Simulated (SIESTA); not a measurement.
System: SnSe (space group Pnma).

Calculation (SIESTA 5.4.2): DFT in numerical atomic orbitals with pseudopotentials, no spin polarisation; energies at scaled volumes of the given cell, shape and fractions fixed, counted from the fit's minimum, third-order Birch-Murnaghan fit. All runs: no spin polarisation.

- k mesh: 2×4×4
- occupations: Fermi–Dirac
- smearing width: 0.05 eV
- potentials: PseudoDojo 0.4 standard, converted to PSML, two zetas on semicore shells

Predict the pressure against volume, with one curve for each functional. The cases: PBEsol; LDA.

The fitted equilibrium volumes, smallest first, are LDA 26.444, PBEsol 27.132 Å³/atom. The fitted bulk moduli, smallest first, are PBEsol 54.9, LDA 58.3 GPa. For PBEsol, the pressure falls from 5.09 GPa at volume 25.08 Å³/atom to −2.07 GPa at 28.28 Å³/atom, and changes sign near 27.14 Å³/atom. For LDA, the pressure falls from 3.44 GPa at volume 25.08 Å³/atom to −3.40 GPa at 28.28 Å³/atom, and changes sign near 26.45 Å³/atom.

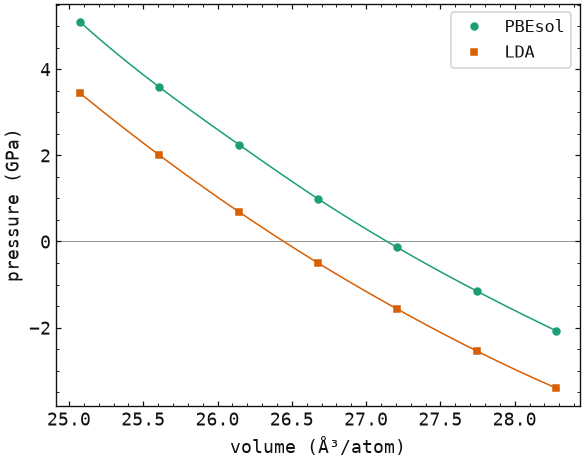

Keep in mind: mulliken charges mean little with such far-reaching orbitals; the atomic fractions, and in a volume scan the shape, are frozen while scaling, which makes layered, chain and framework solids too stiff.

Wall times with 8 atoms in the input: LDA single point (7 runs), 77 to 90 s each; PBEsol single point (7 runs), 99 s to 1.8 min each; LDA equation of state, 9.9 min; PBEsol equation of state, 12 min. They ran on one thread of Arm Neoverse V2 or Intel Xeon 6975P-C (Granite Rapids). This isn't a like-for-like benchmark. The hosts were shared, so the times are rough.
